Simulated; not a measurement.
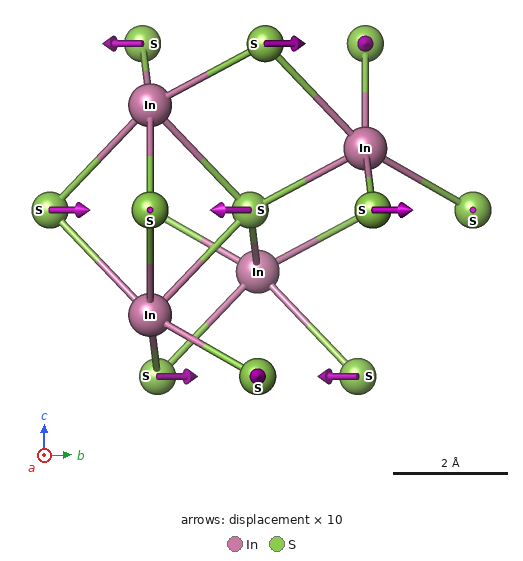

This is a relaxation of a crystal of In2S3 (set up in R-3c) (coarse preliminary run). The starting structure is drawn; purple arrows show the displacements, 10 times their true length.

The picture is a ball-and-stick view of the atoms within 4.2 Å of the atom that moves most (axes of the conventional cell (3 times the calculation's cell)), seen along the a axis. Lengths and directions refer to the drawn axes.

Theory: DFT PBEsol, scalar-relativistic, plane waves, PAW. (plane-wave cutoff 420 eV; k-point mesh 6 × 6 × 6; occupations gaussian; smearing width 0.1 eV; no spin polarisation; cell and atoms relaxed; force threshold 0.05 eV/Å; at most 80 steps)

Describe the change and its energy.

Over 3 accepted moves (5 points after the start) the energy falls by 17.8 meV per atom. Largest force component: 0.7 eV/Å at the start, 0.023 eV/Å at the end. Pressure: 0.57 GPa at the start and 0.27 GPa at the end. The line search rejected the trial step at point 1 of the run. At 1 point the geometry stayed and the basis and grid were re-selected for the new cell (energy shift of less than 0.05 meV per atom at most each time). The largest moves relative to the cell, 0.083 Å, are those of S atoms. In stays in place. The drawn cell changes as follows: a = b 6.561 → 6.565 Å (+0.1 %), c 17.570 → 17.598 Å (+0.2 %); the volume changes by +0.3 %. Among the contacts that change: In–S 2.746 → 2.688 Å, In–S 2.513 → 2.557 Å. Bond angles that change, for instance: In–S–In 120.5° → 117.3°, In–S–In 84.4° → 86.8°. The space group stays R-3c (No. 167).

Time and hardware: the PBEsol cell relaxation behind this (10 atoms in its input) took 75 s of wall time on 2 threads of Arm Neoverse V1, with a peak memory of 0.62 GiB. Launch command: `dft run input.yaml --threads 2 --pin off --max-ram 7168MiB --backend cpu --events-out ev --progress --plain --runs-dir out`. The host was shared, and the program was a development build.
